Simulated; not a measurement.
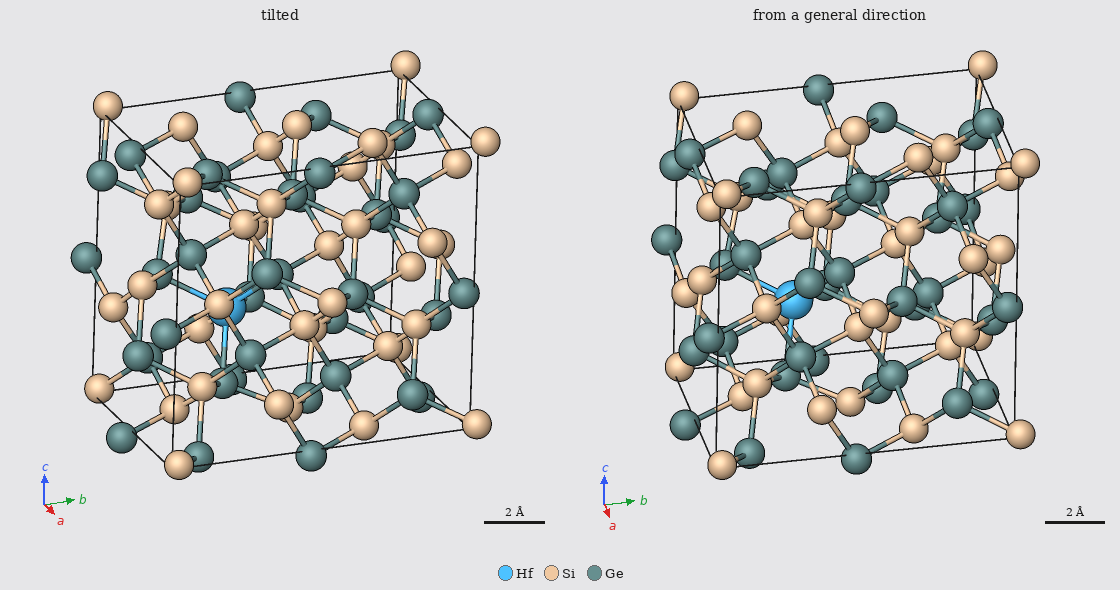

We look at a ball-and-stick model of the crystal slightly off an axis and from a general direction. The edges of the supercell are marked. The host is SiGe, in a cell of 48 sites, and the cell carries a charge of +1.

Q: What defect is present?

A: Hafnium on a silicon site (a substitutional impurity). It is bonded to four Ge in a tetrahedral arrangement at about 2.6 Å.

Computational set-up: unnamed code, DFT PBE, scalar-relativistic, plane waves, PAW, a kinetic-energy cutoff of 420 eV, a 2×2×2 grid in reciprocal space, Gaussian smearing of 0.02 eV, collinear spins.

Q: Does the cell have a net magnetic moment?

A: No net moment in this solution.

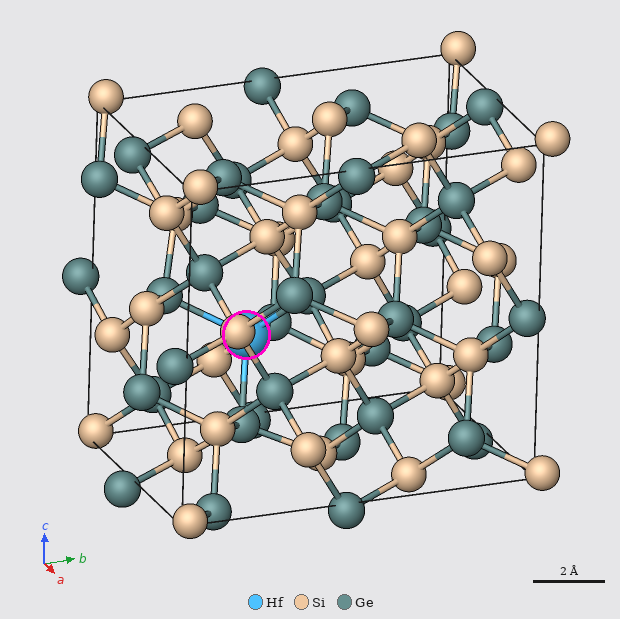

The same cell with a ring at the defect's site.

The atoms were relaxed in the host's cell with DFT PBE, scalar-relativistic, plane waves, PAW.

Cost: a run of the PBE relaxation behind this (48 atoms in its input) took 5.8 min of wall time on 4 threads of Arm Neoverse V1, with a peak memory of 4.2 GiB. The machine was shared, so the time is rough. The program was a development build.
